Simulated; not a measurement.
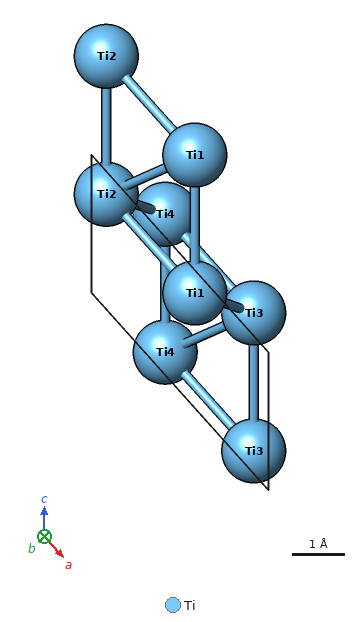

The input geometry of run 1 (ball-and-stick view of the cell of the calculation, repeated 1 × 1 × 2, along the b axis; atoms are numbered from 1 in the order of the input). Near neighbours in the crystal (not all of them lie inside the picture): Ti has 12 Ti at 2.65 to 3.00 Å.

# What a change does: single-point calculation on Ti

System: Ti (4 atoms in the cell).
Method of run 1: DFT PBEsol, scalar-relativistic, plane waves, PAW, no spin polarisation.

The structure derives from a Materials Project entry. Text and figures count atoms from 1; the logs count them from 0 in places.

## The input, run 1
```yaml
crystal:
  lattice:
    - [5.6579524346, -2.4865e-06, -0.0020837251]
    - [-2.8289789972, 6.3257667863, -0.0140548957]
    - [-1.4151492049, -1.7278565377, 1.7977655984]
  atoms:
    - { symbol: Ti, position: [0.5836483775, 0.2501637132, 0.8342524543] }
    - { symbol: Ti, position: [0.0836483775, 0.2501637132, 0.8342524543] }
    - { symbol: Ti, position: [0.9163516225, 0.7498362868, 0.1657475457] }
    - { symbol: Ti, position: [0.4163516225, 0.7498362868, 0.1657475457] }
basis:
  ecutwfc: 420
kpoints:
  mp_grid: { grid: [7, 6, 19] }
hamiltonian:
  xc: pbesol
scf:
  occupations: { method: gaussian, width: 0.1 }
output:
  forces: true
  stress: true
  eigenvalues: true
```

Command:
```bash
dft run input.yaml --threads 4 --pin off --max-ram 8192MiB --backend cpu --events-out ev --progress --plain --runs-dir out
```

Hardware: 4 threads of Arm Neoverse V1, 24 GiB of memory available, shared host.

## Output, shortened to warnings, some set-up lines, iterations and results (run 1)
```
Basis set: ecut = 420 eV, 1267 PW (Γ), exchange–correlation on 80×96×40 points (8 copies of the dense FFT grid, shifted against one another)
Symmetry: 4 space group operations
k-points: 400 of 798
Initial density: superposition of atomic densities (neutral atoms: chi_scale 0, normalization atom), corrected by the library's trained network
[...]
SCF iter   1: F=—  HF=-9895.431842 eV  |F-HF|=—  |Δ(HF+E_count)|=         —  Δρ=7.05e-3  dr2=2.19e-2  ethr=1.77e-3  ⟨swp⟩=4.2  Hψ=45196  notcnv=0
SCF iter   2: F=—  HF=-9895.425149 eV  |F-HF|=—  |Δ(HF+E_count)|=   6.69e-3  Δρ=3.04e-3  dr2=3.88e-3  ethr=4.57e-5  ⟨swp⟩=2.1  Hψ=19755  notcnv=0  defer=46
SCF iter   3: F=—  HF=-9895.424192 eV  |F-HF|=—  |Δ(HF+E_count)|=   9.57e-4  Δρ=5.71e-4  dr2=1.18e-4  ethr=8.09e-6  ⟨swp⟩=2.8  Hψ=21042  notcnv=0  defer=46
SCF iter   4: F=—  HF=-9895.424198 eV  |F-HF|=—  |Δ(HF+E_count)|=   5.98e-6  Δρ=8.94e-5  dr2=4.31e-6  ethr=2.45e-7  ⟨swp⟩=2.0  Hψ=14440  notcnv=0  defer=46
SCF iter   5: F=—  HF=-9895.424186 eV  |F-HF|=—  |Δ(HF+E_count)|=   1.19e-5  Δρ=1.55e-5  dr2=1.21e-7  ethr=8.97e-9  ⟨swp⟩=1.6  Hψ=12859  notcnv=0  defer=46
SCF iter   6: F=-9895.424186 eV  HF=-9895.424186 eV  |F-HF|=3.15e-9  |Δ(HF+E_count)|=   5.21e-9  Δρ=3.57e-6  dr2=5.35e-9  ethr=2.08e-10  ⟨swp⟩=5.1  Hψ=38886  notcnv=0
SCF 1 converged in 6 iterations: F = -9895.424186 eV  dr2 = 5.35e-9
SCF converged after 6 iterations
Free energy (F): -9895.424186 eV
Harris-Foulkes:  -9895.424186 eV  (|F-HF|=3.15e-9)
Internal energy: -9895.401692 eV  (E = F + TS)
E sigma→0 (E₀):  -9895.412939 eV
Entropy (-TS):   -0.022494 eV (-5.623 meV/atom)
Fermi energy:    14.461525 eV
--- Per-component energies (eV) ---
  E_band       = -564.860879
  E_kinetic    = 1097.622488
  E_local      = -3085.913805  (includes V_loc(G=0)·N_el)
  E_nonlocal   = 38.691238
  E_hartree    = 1279.285306
  E_xc         = -389.301464
  E_vxc        = -489.366252  (∫ρ·V_xc dr)
  E_paw        = -4091.431458  (= ΣΔE_a)
  E_vpaw       = -684.469028  (= ΣTr[D̂ρ^β])
  E_aug_tail   = 0.000465  (compensation charges beyond the density's cutoff)
  E_ewald      = -4744.912000
  E_core_change = 0.557537  (= ΣΔE_core)
  E_smearing   = -0.022494  (= −TS)
  E_closure    = 0.000000  (closes the sum)
  Σ components = -9895.424186   (vs F -9895.424186, Δ=0.00e0)
--- Forces (eV/Å), atoms counted from 1 ---
  atom   1  Ti    -0.00065010     0.00139255    -0.00086475
  atom   2  Ti    -0.00065010     0.00139255    -0.00086475
  atom   3  Ti     0.00065010    -0.00139255     0.00086475
  atom   4  Ti     0.00065010    -0.00139255     0.00086475
  max |Σ_I F_I| component: 0.00e0 eV/Å
--- Stress (GPa, compression-positive) ---
        5.588773      -0.068179      -0.009027
       -0.068179       8.861700      -0.032508
       -0.009027      -0.032507       0.006164
  P = ⅓ Tr σ = 4.8189 GPa (48.189 kbar)
```

Run 2 used a changed input.

## The two runs side by side

| quantity | run 1 | run 2 |
| --- | --- | --- |
| outcome | converged | converged |
| free energy per atom (eV) | −2473.8560 | −2474.5061 |
| energy per atom, smearing taken to zero (eV) | −2473.8532 | −2474.5033 |
| gap on the mesh (eV) | 0.00 | 0.00 |
| pressure (GPa) | 4.82 | −1.74 |
| largest force (eV/Å) | 0.002 | 0.002 |
| SCF iterations | 6 | 6 |
| irreducible k-points | 400 | 400 |
| plane waves at Γ | 1267 | 1267 |
| wall time (shared host) | 11 s | 11 s |

What was changed in the input?

The change (lines with − go, lines with + come):
```diff
+  dispersion: d3bj
```

The total energies belong to different models, so their difference says nothing on which is more stable or more accurate. The pressure goes from 4.82 to −1.74 GPa. The dispersion correction adds attraction between all atoms, which pulls the cell inwards and lowers the pressure. The number of SCF iterations is the same.

## Output, shortened to warnings, some set-up lines, iterations and results (run 2)
```
Basis set: ecut = 420 eV, 1267 PW (Γ), exchange–correlation on 80×96×40 points (8 copies of the dense FFT grid, shifted against one another)
Symmetry: 4 space group operations
k-points: 400 of 798
Initial density: superposition of atomic densities (neutral atoms: chi_scale 0, normalization atom), corrected by the library's trained network
[...]
SCF iter   1: F=—  HF=-9898.031966 eV  |F-HF|=—  |Δ(HF+E_count)|=         —  Δρ=7.05e-3  dr2=2.19e-2  ethr=1.77e-3  ⟨swp⟩=4.2  Hψ=45196  notcnv=0
SCF iter   2: F=—  HF=-9898.025273 eV  |F-HF|=—  |Δ(HF+E_count)|=   6.69e-3  Δρ=3.04e-3  dr2=3.88e-3  ethr=4.57e-5  ⟨swp⟩=2.1  Hψ=19755  notcnv=0  defer=46
SCF iter   3: F=—  HF=-9898.024316 eV  |F-HF|=—  |Δ(HF+E_count)|=   9.57e-4  Δρ=5.71e-4  dr2=1.18e-4  ethr=8.09e-6  ⟨swp⟩=2.8  Hψ=21042  notcnv=0  defer=46
SCF iter   4: F=—  HF=-9898.024322 eV  |F-HF|=—  |Δ(HF+E_count)|=   5.98e-6  Δρ=8.94e-5  dr2=4.31e-6  ethr=2.45e-7  ⟨swp⟩=2.0  Hψ=14440  notcnv=0  defer=46
SCF iter   5: F=—  HF=-9898.024310 eV  |F-HF|=—  |Δ(HF+E_count)|=   1.19e-5  Δρ=1.55e-5  dr2=1.21e-7  ethr=8.97e-9  ⟨swp⟩=1.6  Hψ=12859  notcnv=0  defer=46
SCF iter   6: F=-9898.024310 eV  HF=-9898.024310 eV  |F-HF|=3.15e-9  |Δ(HF+E_count)|=   5.21e-9  Δρ=3.57e-6  dr2=5.35e-9  ethr=2.08e-10  ⟨swp⟩=5.1  Hψ=38886  notcnv=0
SCF 1 converged in 6 iterations: F = -9898.024310 eV  dr2 = 5.35e-9
SCF converged after 6 iterations
Free energy (F): -9898.024310 eV
Harris-Foulkes:  -9898.024310 eV  (|F-HF|=3.15e-9)
Internal energy: -9898.001816 eV  (E = F + TS)
E sigma→0 (E₀):  -9898.013063 eV
Entropy (-TS):   -0.022494 eV (-5.623 meV/atom)
Fermi energy:    14.461525 eV
--- Per-component energies (eV) ---
  E_band       = -564.860879
  E_kinetic    = 1097.622488
  E_local      = -3085.913805  (includes V_loc(G=0)·N_el)
  E_nonlocal   = 38.691238
  E_hartree    = 1279.285306
  E_xc         = -389.301464
  E_vxc        = -489.366252  (∫ρ·V_xc dr)
  E_paw        = -4091.431458  (= ΣΔE_a)
  E_vpaw       = -684.469028  (= ΣTr[D̂ρ^β])
  E_aug_tail   = 0.000465  (compensation charges beyond the density's cutoff)
  E_ewald      = -4744.912000
  E_disp       = -2.600124  (pairwise vdW)
  E_core_change = 0.557537  (= ΣΔE_core)
  E_smearing   = -0.022494  (= −TS)
  E_closure    = 0.000000  (closes the sum)
  Σ components = -9898.024310   (vs F -9898.024310, Δ=0.00e0)
--- Forces (eV/Å), atoms counted from 1 ---
  atom   1  Ti    -0.00065655     0.00153209    -0.00094835
  atom   2  Ti    -0.00065655     0.00153209    -0.00094835
  atom   3  Ti     0.00065655    -0.00153209     0.00094835
  atom   4  Ti     0.00065655    -0.00153209     0.00094835
  max |Σ_I F_I| component: 2.17e-19 eV/Å
--- Stress (GPa, compression-positive) ---
       -0.970845      -0.068206      -0.008932
       -0.068206       2.305363      -0.021858
       -0.008932      -0.021857      -6.561381
  P = ⅓ Tr σ = -1.7423 GPa (-17.423 kbar)
```
